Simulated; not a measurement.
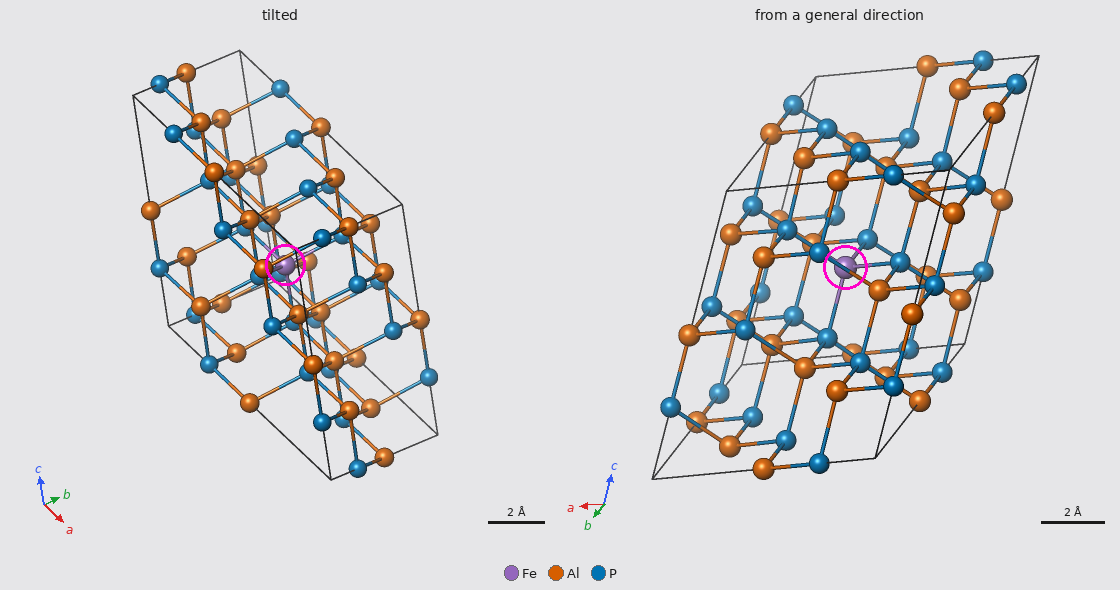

Drawn in the ball-and-stick manner and seen slightly off an axis and from a general direction. The edges of the supercell are marked. The host is AlP, in a cell of 32 sites, and the cell carries a charge of -1. A ring marks the defect's site.

Q: What defect is present?

A: Iron on an aluminium site (a substitutional impurity). It is bonded to four P in a tetrahedral arrangement at about 2.3 Å.

Calculation details: DFT PBE, scalar-relativistic, plane waves, PAW; E_cut = 420 eV, k-points on a 2×2×2 grid, Gaussian smearing of 0.01 eV, collinear spins.

Q: Does the cell have a net magnetic moment?

A: Yes, a net moment of 4.0 μB per cell in this solution.

The atoms were relaxed in the host's cell with DFT PBE, scalar-relativistic, plane waves, PAW.

Time and hardware: a run of the PBE relaxation behind this (32 atoms in its input) took 58 s (wall time) on 4 threads of Arm Neoverse V1, with a peak memory of 1.6 GiB. The machine was shared with other jobs. The program was a development build.
